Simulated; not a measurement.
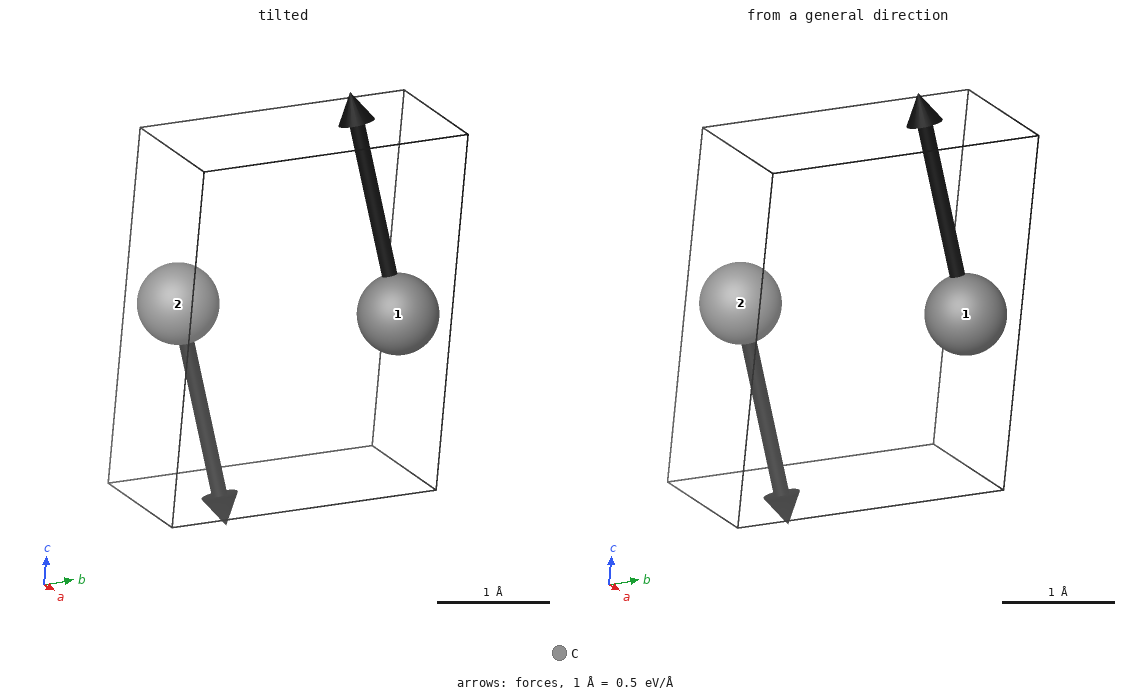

The crystal in a spheres-only representation, seen slightly off an axis and from a general direction. The wireframe shows the cell (the run's own, in a reduced setting). The arrows are the computed forces on the atoms.

System: C. Run with DFT PBEsol, scalar-relativistic, plane waves, PAW and these settings: a plane-wave cutoff of 420 eV, k-points about 0.20 Å⁻¹ apart, Gaussian smearing of 0.05 eV, no spin polarisation.

Question: Is the structure at rest?

Answer: No. The atoms still feel forces of up to about 0.86 eV/Å, far above a usual threshold of 0.01 to 0.03 eV/Å.

Question: Which atom carries the strongest force?

Answer: C1 and C2, about 0.86 eV/Å.

Its origin is a structure as deposited in the Crystallography Open Database. The cell was then strained or its atoms displaced on purpose. The program was used for an electronic-structure calculation on it.

Run time: the PBEsol single point behind this (2 atoms in its input) took 2.7 s (wall time) on one thread (processor not recorded). The program was a development build.
